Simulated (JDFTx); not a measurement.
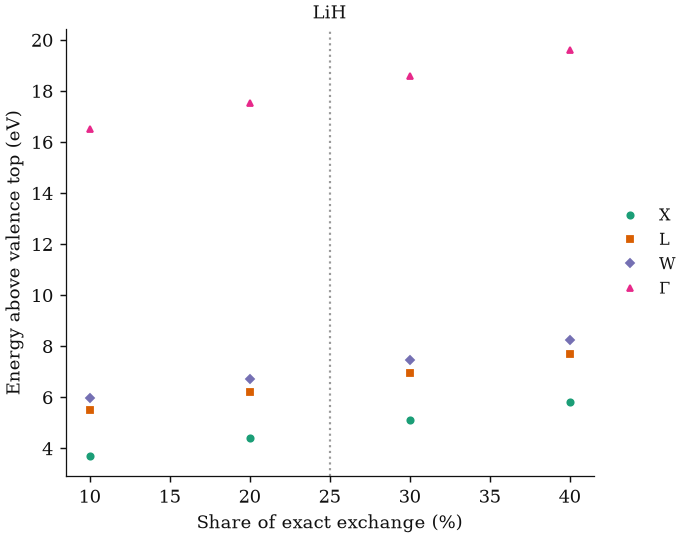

Lowest conduction level at each named k point, counted from the valence-band top at X. One run is left out (dotted line).

System: rocksalt LiH, space group Fm-3m, 2 atoms in the primitive cell; cubic a = 4.074 Å. The share of exact exchange is varied in an unscreened hybrid of PBE base. JDFTx 1.7.0 (patched build); PseudoDojo-SR-PBE-0.5-standard with smoothed tails, no spin polarisation, no spin-orbit coupling, 4×4×4 k mesh, 1007 eV cutoff, Fermi-Dirac smearing of 0.05 eV.

```
exact exchange  X (eV)  L (eV)  W (eV)  Γ (eV)
          10 %    3.70    5.50    5.97   16.51
          20 %    4.39    6.22    6.71   17.54
          30 %    5.10    6.95    7.47   18.58
          40 %    5.82    7.69    8.24   19.62
```

### Estimate the values at 25 %.

Fits through the other points give 4.75 eV at X, 6.59 eV at L, 7.10 eV at W and 18.06 eV at Γ (straight lines). The run itself gives 4.75, 6.58, 7.09 and 18.06 eV, within 0.01 eV of the estimates.

### How fast do the levels move with the share?

Straight lines have slopes of +0.71 at X, +0.73 at L, +0.76 at W and +1.04 at Γ (eV for each 10 % of exact exchange).

The k mesh is coarse, so the values aren't converged, least of all with exact exchange. The potentials were made for another functional.

Timing: 5 timed runs behind this (PBE0 single point; inputs of 2 atoms) took 4.6 to 5.8 min of wall time each (median 5.3 min), on one thread of Intel Xeon Platinum 8259CL (Skylake/Cascade Lake). Launch command: `jdftx -c 1 -i LiH.in -o LiH.out`. The hosts were shared with other jobs.
